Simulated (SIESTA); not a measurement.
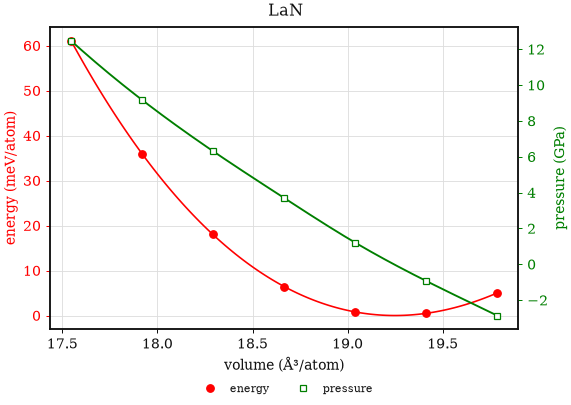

Plotted: energy and pressure against volume for LaN, space group P4/nmm (No. 129).

Starting cell:
```
CELL_PARAMETERS angstrom
4.45848 0.00000 0.00000
0.00000 4.45848 0.00000
0.00000 0.00000 3.75611
ATOMIC_POSITIONS crystal
La 0.00000 0.50000 0.73851
La 0.50000 0.00000 0.26149
N 0.00000 0.00000 0.00000
N 0.50000 0.50000 0.00000
```

How it was computed, with SIESTA 5.4.2: DFT in numerical atomic orbitals with pseudopotentials, no spin polarisation; energies at scaled volumes of the given cell, shape and fractions fixed, counted from the fit's minimum, third-order Birch-Murnaghan fit. Level: PBEsol.

k mesh 6×6×7; occupations Fermi–Dirac; smearing width 0.05 eV; potentials PseudoDojo 0.4 standard, converted to PSML, two zetas on semicore shells; program settings basis DZP, mesh cutoff 800 Ry.

Tabulate the plotted points.

```tsv
volume (Å³/atom)	energy (meV/atom)	pressure (GPa)
17.55	61.08	12.47
17.92	35.95	9.17
18.29	18.03	6.31
18.67	6.40	3.70
19.04	0.77	1.21
19.41	0.55	-0.93
19.79	4.99	-2.86
```

Limits of the calculation: mulliken charges of long orbitals; the atomic fractions, and in a volume scan the shape, are frozen while scaling, which makes layered, chain and framework solids too stiff.

Cost: the PBEsol equation of state behind this (4 atoms in its input) needed 36 min of wall time on one thread of AMD EPYC 7R43 (Zen 3). The host was shared with other jobs.
